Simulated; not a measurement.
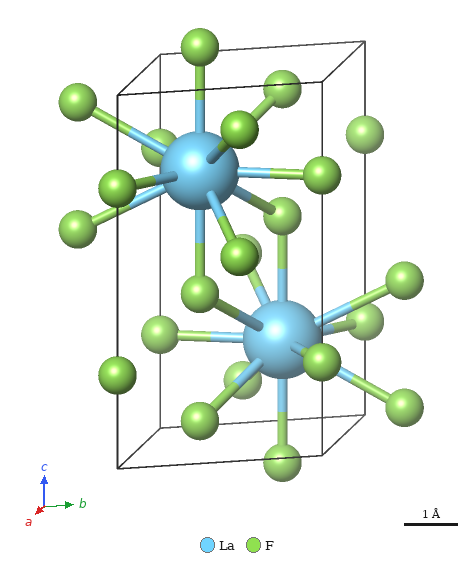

View slightly off an axis, drawn as a ball-and-stick model. The edges of the conventional unit cell are marked. Some atoms of the next cells are drawn as well. Cell: a = 4.13 Å, b = 4.13 Å, c = 7.29 Å, α = 90.00°, β = 90.00°, γ = 120.00°.

The starting point was a structure as deposited in the Crystallography Open Database, scaled to 97.9 % of the listed volume. Relaxation method: DFT, PAW plane waves, PBEsol.

Caption:

Answer. The solid is LaF₃. The atoms follow space group P6_3/mmc (No. 194); the Bravais lattice is primitive hexagonal. Atoms per cell: 8 (2 La, 6 F). La bonds to eleven F at about 2.4 to 2.7 Å. F takes two kinds of site: 2b with three La in a trigonal planar arrangement at about 2.4 Å; 4f with four La in a distorted tetrahedral arrangement at about 2.4 to 2.7 Å. The bonds build a three-dimensional framework.

Calculation details: DFT, PAW plane waves, PBEsol; a kinetic-energy cutoff of 420 eV, k-points on a 6×6×4 grid, Fermi-Dirac smearing of 0.1 eV, no spin polarisation.

Metal or not?

Answer. An insulator at this level, with a gap of 6.03 eV on the k-mesh.

What charge does Bader's analysis assign to each element?

Answer. La +2.33 e; F -0.78 e.

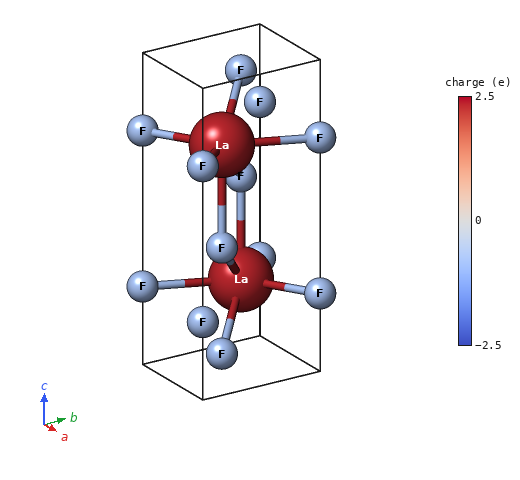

The atoms coloured by those charges. The run's cell of 8 atoms is drawn.

Is the structure in equilibrium?

Answer. Yes. All forces vanish to within 0.01 eV/Å. The pressure is 0.0 GPa, close to zero.

Run time: the run behind this (8 atoms in its input) took 36 s of wall time on 2 threads of Arm Neoverse V2, with a peak memory of 0.44 GiB. Command: `dft run input.yaml --threads 2 --pin off --max-ram 2560MiB --backend cpu --events-out ev --progress --plain --runs-dir out`. The host was shared, and the program was a development build.
